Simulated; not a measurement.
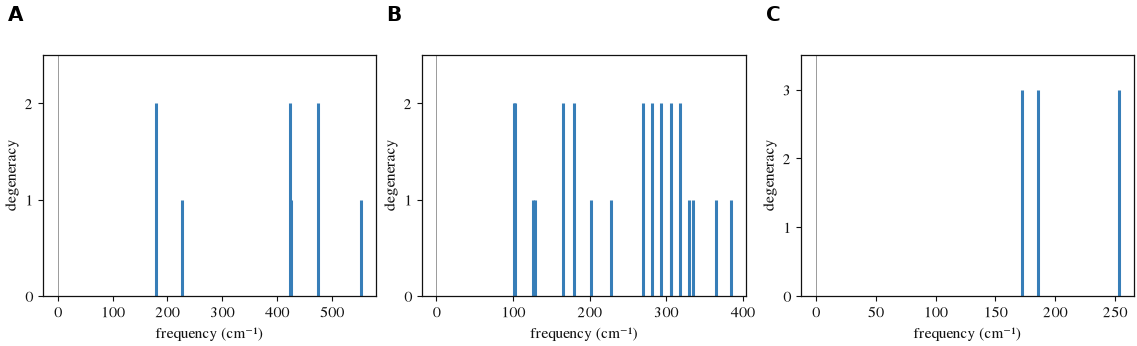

Each panel shows the zone-centre optical phonon frequencies (the three acoustic modes are left out) for one of these solids: Al₅Co₃Ni₂, P4/mmm (No. 123), 11.8 Å³/atom; Cu₃Ni, Pm-3m (No. 221), 11.6 Å³/atom; HfZrC₂, P4/mmm (No. 123), 12.8 Å³/atom.

How it was computed, with an electronic-structure code: harmonic phonon frequencies at the zone centre with atoms at rest in the given cell, without the long-range term of polar modes, the three translations left out, imaginary frequencies are negative; plane waves with PAW datasets, Γ-centred k mesh. Level: PBE, no spin polarisation.

**Which panel belongs to which solid?**

A is HfZrC₂ (modes from 179.2 to 552.3 cm⁻¹); B is Al₅Co₃Ni₂ (modes from 101.0 to 385.2 cm⁻¹); C is Cu₃Ni (modes from 171.9 to 252.9 cm⁻¹).

For Al₅Co₃Ni₂, limits of the calculation: a known weakness of the program can leave such a cell on a higher state; metal sensitive to the k mesh; no spin polarisation, a magnetic state may lie lower; unstable at wavevector.

For Cu₃Ni, limits of the calculation: metal sensitive to the k mesh; no spin polarisation, a magnetic state may lie lower.

For HfZrC₂, limits of the calculation: metal sensitive to the k mesh.

Timing: 3 timed runs behind this (PBE phonon) needed 13 to 15 min of wall time each, on 1 to 4 threads of Arm Neoverse V1 or Arm Neoverse V2. Launch command of the longest: `dft run input.yaml --threads 4 --pin off --max-ram 8192MiB --backend cpu --events-out ev --progress --plain --runs-dir out`. The hosts were shared with other jobs. The program was a development build.
